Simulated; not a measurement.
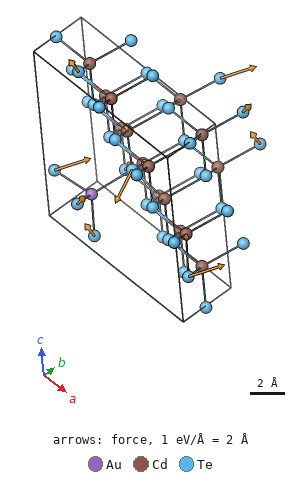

Starting geometry of a defect cell of composition Cd15Te16Au with the computed forces as orange arrows. Style: ball-and-stick. Shown: the cell of the calculation (origin shifted), slightly off an axis.

Case: Au on a Cd site (a), charge +0, atoms relaxed at the host's cell.

These are results of DFT r2SCAN, scalar-relativistic, plane waves, PAW, not measurements.

Input
```yaml
crystal:
  lattice:
    - [-6.5576974968, -6.5576974968, 6.5576974968]
    - [6.5576974968, -6.5576974968, -6.5576974968]
    - [6.5576974968, 6.5576974968, 6.5576974968]
  atoms:
    - { symbol: Au, position: [0.2617001059, 0.0105728798, 0.7611547345], spin: 0.2 }
    - { symbol: Cd, position: [0.0, 0.0, 0.0] }
    - { symbol: Cd, position: [0.5, 0.75, 0.75] }
    - { symbol: Cd, position: [0.25, 0.75, 0.0] }
    - { symbol: Cd, position: [0.0, 0.75, 0.25] }
    - { symbol: Cd, position: [0.75, 0.0, 0.25] }
    - { symbol: Cd, position: [0.5, 0.0, 0.5] }
    - { symbol: Cd, position: [0.0, 0.25, 0.75] }
    - { symbol: Cd, position: [0.75, 0.5, 0.75] }
    - { symbol: Cd, position: [0.5, 0.5, 0.0] }
    - { symbol: Cd, position: [0.25, 0.5, 0.25] }
    - { symbol: Cd, position: [0.0, 0.5, 0.5] }
    - { symbol: Cd, position: [0.75, 0.75, 0.5] }
    - { symbol: Cd, position: [0.75, 0.25, 0.0] }
    - { symbol: Cd, position: [0.5, 0.25, 0.25] }
    - { symbol: Cd, position: [0.25, 0.25, 0.5] }
    - { symbol: Te, position: [0.246858253, 0.7505734699, 0.7463316936], spin: 0.2 }
    - { symbol: Te, position: [0.0, 0.75, 0.0] }
    - { symbol: Te, position: [0.5, 0.5, 0.75] }
    - { symbol: Te, position: [0.25, 0.5, 0.0] }
    - { symbol: Te, position: [0.0, 0.5, 0.25] }
    - { symbol: Te, position: [0.75, 0.75, 0.25] }
    - { symbol: Te, position: [0.5, 0.75, 0.5] }
    - { symbol: Te, position: [-0.0104664671, -0.0112259454, 0.7351985077], spin: 0.2 }
    - { symbol: Te, position: [0.75, 0.25, 0.75] }
    - { symbol: Te, position: [0.5048962913, 0.2658728379, 0.0152993168], spin: 0.2 }
    - { symbol: Te, position: [0.25, 0.25, 0.25] }
    - { symbol: Te, position: [0.0, 0.25, 0.5] }
    - { symbol: Te, position: [0.75, 0.5, 0.5] }
    - { symbol: Te, position: [0.75, 0.0, 0.0] }
    - { symbol: Te, position: [0.5, 0.0, 0.25] }
    - { symbol: Te, position: [0.2542264776, 0.0052811755, 0.5032729109], spin: 0.2 }
  host:
    lattice:
      - [0.0, 3.2788487484, 3.2788487484]
      - [3.2788487484, 0.0, 3.2788487484]
      - [3.2788487484, 3.2788487484, 0.0]
    atoms:
      - { symbol: Cd, position: [0.0, 0.0, 0.0] }
      - { symbol: Te, position: [0.75, 0.75, 0.75] }
basis:
  ecutwfc: 500
  xc_grid: 3
kpoints:
  mp_grid: { grid: [2, 2, 2], shift: [0.5, 0.5, 0.5] }
hamiltonian:
  xc: r2scan
scf:
  occupations: { method: gaussian, width: 0.01 }
output:
  forces: true
  stress: false
  eigenvalues: true
  populations: true
  charged_corrections:
    defect_position: [0.25, 0.0, 0.75]
    epsilon: [[10.7202, 0.0, 0.0], [0.0, 10.7202, 0.0], [0.0, 0.0, 10.7202]]
  write_density: true
  write_potential: true
  elf: true
  volumetric_format: npy
magnetization:
  spin_polarized: true
relax:
  adjacent_minimum: "off"
  f_tol: 0.025
  max_steps: 45
```

Launched with:
```bash
dft run input.yaml --threads 8 --pin off --max-ram 20480MiB --backend cpu --events-out ev --progress --plain --runs-dir out
```

**Is this structure relaxed? If not, where do the atoms go?**

It isn't relaxed: the largest force vector, on Te26, is 1.22 eV/Å. The final displacements follow the starting forces only in part (cosine between the two patterns 0.77). Te26 moves most: 0.26 Å along [−1 −2 −2]. Largest moves by element: Te 0.26 Å, Au 0.11 Å, Cd 0.05 Å. The cell stays as it was. Some distances before and after: Au1–Te24 2.922 → 2.753 Å, Cd13–Te24 2.702 → 2.834 Å, Au1–Te32 2.882 → 2.753 Å, Au1–Te26 2.852 → 2.745 Å. Bond angles that change, for instance: Au1–Te26–Cd14 103.7° → 111.8°, Cd10–Te26–Cd15 115.3° → 107.8°, Au1–Te24–Cd2 105.1° → 110.4°. Over 3 geometry steps the energy falls by 0.311 eV per cell of the calculation. Largest force component: 1.2 eV/Å at the start, 0.013 eV/Å at the end. The run took 12 min on 8 threads of Intel(R) Xeon(R) Platinum 8259CL CPU @ 2.50GHz (Skylake/Cascade Lake), with other jobs on the host, peak memory 17 GiB.
